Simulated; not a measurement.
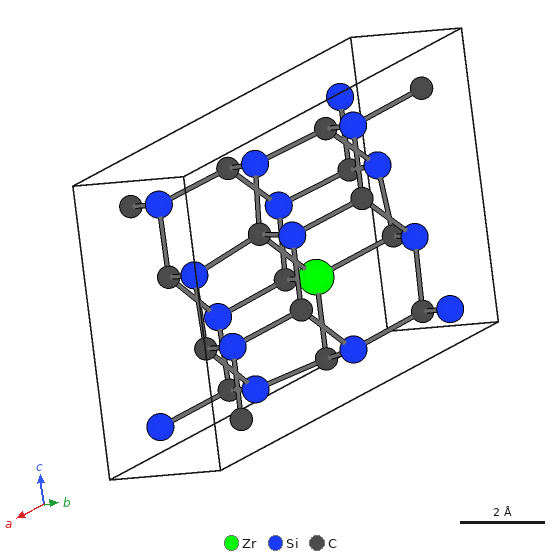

A ball-and-stick picture of a crystal structure, seen from a general direction. Lines trace the edges of the supercell. The host is SiC, in a cell of 32 sites, and the cell is neutral.

**Name the defect and give its surroundings.**

Zirconium on a silicon site (a substitutional impurity). It is bonded to four C in a tetrahedral arrangement at about 2.1 Å.

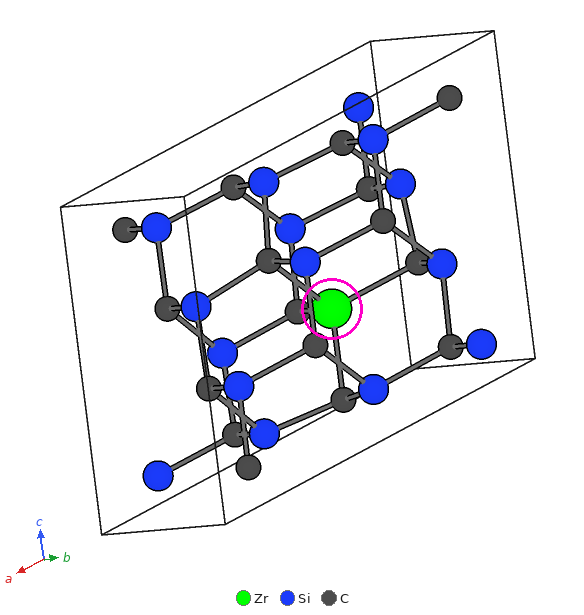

The same cell with a ring at the defect's site.

The atoms were relaxed in the host's cell with DFT PBE, scalar-relativistic, plane waves, PAW.

Cost: the PBE relaxation behind this (32 atoms in its input) took 9.5 s of wall time on 8 threads of Arm Neoverse V1, with a peak memory of 0.71 GiB. The machine was shared with other jobs. The program was a development build.
